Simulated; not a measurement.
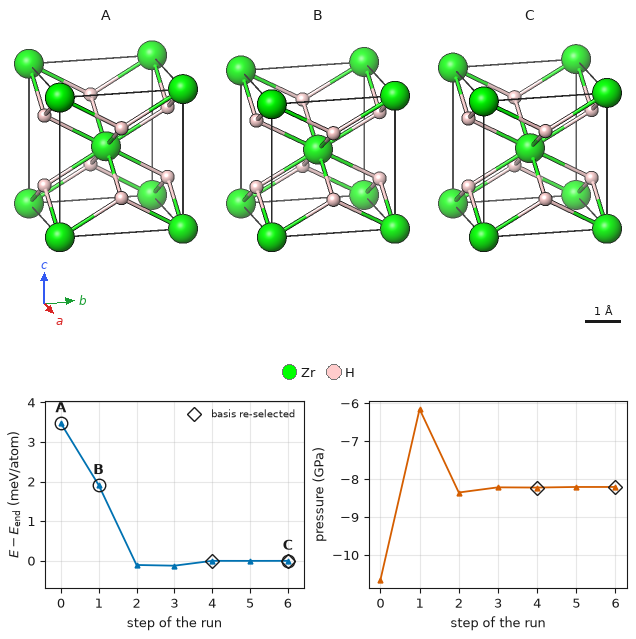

Frames of a relaxation of solid ZrH$_{2}$ (set up in I4/mmm), marked on the history of the run. The picture is a ball-and-stick view of the cell of the calculation, seen slightly off an axis.

Case: biaxial strain in the a-b plane of +6.0 %; c and atoms relaxed.

The calculation used an electronic-structure code, DFT r2SCAN, scalar-relativistic, plane waves, PAW. (plane-wave cutoff 500 eV; k-point mesh 10 × 10 × 8; occupations gaussian; smearing width 0.1 eV; no spin polarisation; cell relaxed at fixed a, b, gamma; force threshold 0.008 eV/Å; at most 40 steps)

Describe the path.

No atom moves by more than 0.005 Å relative to the cell. Cell: a = b unchanged at 3.733 Å, c 4.270 → 4.154 Å (−2.7 %). Volume −2.7 %. Near-neighbour distances that change, for instance: Zr–Zr 3.395 → 3.359 Å, H–Zr 2.150 → 2.136 Å. The space group stays I4/mmm (No. 139). Over 4 accepted moves (6 points after the start) the energy falls by 3.5 meV per atom. All forces vanish by symmetry, so only the cell relaxes. Pressure: −10.65 GPa at the start and −8.20 GPa at the end. At 2 points the geometry stayed and the basis and grid were re-selected for the new cell (energy shift of 0.1 meV per atom at most each time). The run took about 40 core-seconds on a shared host. Energy changes below include the shifts from bases selected anew. From step 0 to 1: volume −4.8 %, energy −1.6 meV per atom. From step 1 to 6: volume +2.1 %, energy −1.9 meV per atom.

```tsv
step	E − E(0), meV/atom	pressure, GPa	volume, Å³/atom	note
0	0.00	-10.65	9.918	
1	-1.56	-6.15	9.446	
2	-3.58	-8.35	9.664	
3	-3.60	-8.21	9.650	
4	-3.47	-8.22	9.650	same geometry, new basis
5	-3.47	-8.20	9.648	
6	-3.47	-8.20	9.648	same geometry, new basis
```
